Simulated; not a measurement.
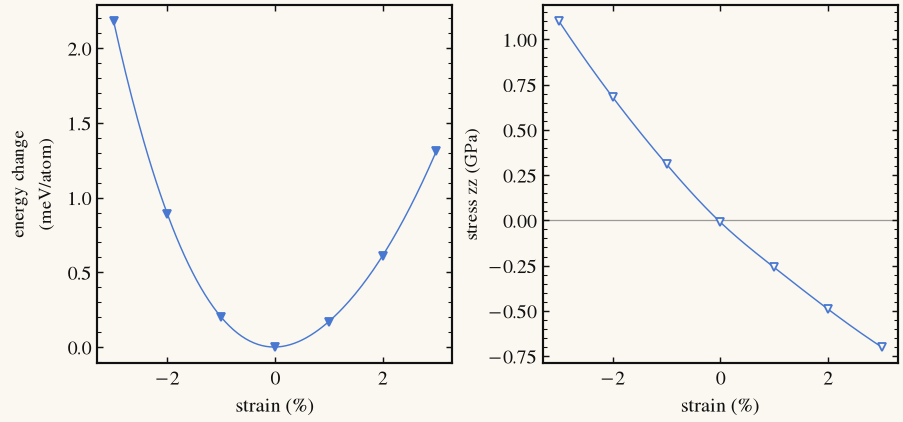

The picture above shows the energy change and stress zz against strain for MgSc, space group Pm-3m (No. 221).

Starting cell:
```
CELL_PARAMETERS angstrom
3.56312 0.00000 0.00000
0.00000 3.56312 0.00000
0.00000 0.00000 3.56312
ATOMIC_POSITIONS crystal
Mg 0.00000 0.00000 0.00000
Sc 0.50000 0.50000 0.50000
```

How it was computed, with an electronic-structure code: energy, stress and cell of a relaxed crystal along a series of strains, atoms and what the cell freedom names relaxed within the symmetry; stress is positive in compression; plane waves with PAW datasets, Γ-centred k mesh; energies extrapolated to zero smearing. Level: PBEsol, no spin polarisation.

```tsv
setting	value
wave cutoff	420 eV
k mesh	12×12×12
occupations	Gaussian
smearing width	0.1 eV
strain kind	uniaxial along c
cell freedom	lengths a and b free, angles held
```

Q: At which strain is the energy change least?

A: The lowest computed point is at strain 0 % (0.00 meV/atom).

Q: What does the stress zz do across the range?

A: It falls from 1.10 GPa at strain −3 % to −0.70 GPa at 3 %, and changes sign near 0 %.

Q: Is there a gap?

A: No, the levels on the k mesh show a metal at every point.

Wall times with 2 atoms in the input: PBEsol single point, 4.1 s; PBEsol cell relaxation (6 runs), 19 to 21 s each. They ran on one thread (processor not recorded). This isn't a like-for-like benchmark. The program was a development build.
